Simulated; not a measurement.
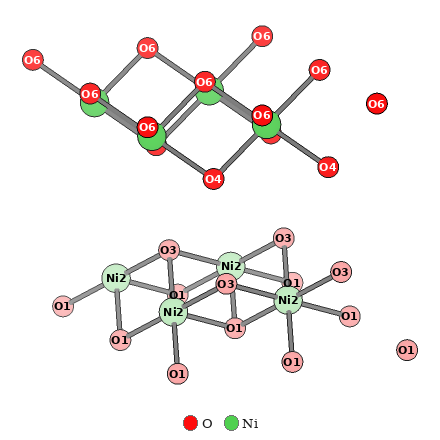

The system is a bilayer of two NiO₂ sheets (1T type), the upper one turned by 180 degrees about the normal (6 atoms in the cell); the picture shows the structure at the first grid point; the lower layer is drawn fainter. The upper layer of a bilayer is slid over the lower one; relaxed at each slide: nothing; the origin of the map has O4 above O3; the distance between the facing planes is held at 2.80 Å. Places are given modulo a cell vector. The map is drawn in real space over the plane of the slide. Grid: 6 × 6 points; 7 points were computed and 29 follow by symmetry. All energies are given in meV/Å² relative to the lowest grid point. At a held distance the lowest stacking need not be the one that binds best once the distance relaxes. These are results of DFT PBE+D3(BJ), scalar-relativistic, plane waves, PAW, not measurements. Settings: cutoff 420 eV, k-mesh 12×12×1, gaussian smearing 0.05 eV, no spin polarisation.

Its coordinates:

```
CELL_PARAMETERS angstrom
2.81117 0.00000 0.00000
-1.40558 2.43454 0.00000
0.00000 0.00000 21.28236
ATOMIC_POSITIONS crystal
O 0.99663 0.99325 0.21144
Ni 0.32996 0.65992 0.25587
O 0.66330 0.32659 0.30030
O 0.66330 0.32659 0.43187
Ni 0.32997 0.65992 0.47630
O 0.99663 0.99325 0.52073
```

Range: slide of the upper layer along the first cell vector from 0.000 to 0.833; slide of the upper layer along the second cell vector from 0.000 to 0.833.

What landscape does the calculation give?

The lowest grid point is at (2/6, 4/6) of the cell vectors; the map holds 2 wells of about this depth. The highest grid point, (0/6, 0/6) of the cell vectors, lies 4.19 meV/Å² above the lowest. On the interpolated surface the easiest way out of the lowest well to a well of about the same depth near (4/6, 2/6) of the cell vectors passes a barrier of about 0.43 meV/Å². Facing atoms of the upper layer at the lowest point: O above O of a deeper plane, the Ni behind them above O; at the highest: O above O, the Ni behind them above Ni.

| second ↓, first → | 0/6 | 1/6 | 2/6 | 3/6 | 4/6 | 5/6 |
| --- | --- | --- | --- | --- | --- | --- |
| 5/6 | 3.23 | 1.81 | 0.44 | 0.44 | 1.81 | 3.23 |
| 4/6 | 1.34 | 0.44 | 0.00 | 0.44 | 1.34 | 1.81 |
| 3/6 | 0.43 | 0.44 | 0.44 | 0.43 | 0.44 | 0.44 |
| 2/6 | 1.34 | 1.81 | 1.34 | 0.44 | 0.00 | 0.44 |
| 1/6 | 3.23 | 3.23 | 1.81 | 0.44 | 0.44 | 1.81 |
| 0/6 | 4.19 | 3.23 | 1.34 | 0.43 | 1.34 | 3.23 |

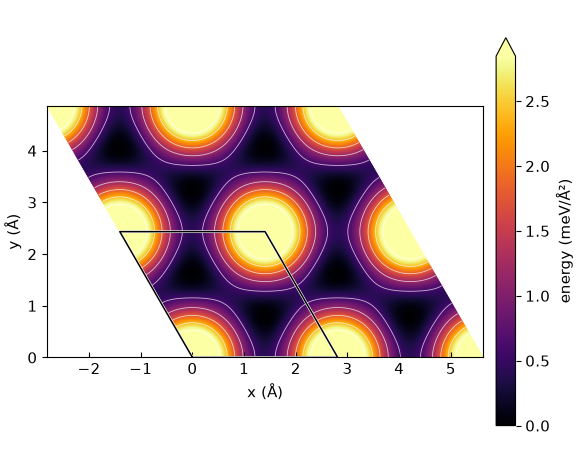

In the figure: a smooth colour map with a few white contour lines, the outline of one cell of the 2 × 2 shown, one colour for all values above the top of the scale. Between grid points the surface is interpolated.

Each point was launched as `dft run input.yaml --threads 1 --pin off --max-ram 3072MiB --backend cpu --events-out ev --progress --plain --runs-dir out`. The whole map (7 points run) took 5.1 min on 1 thread of Intel(R) Xeon(R) Platinum 8259CL CPU @ 2.50GHz (Skylake/Cascade Lake) (shared host).
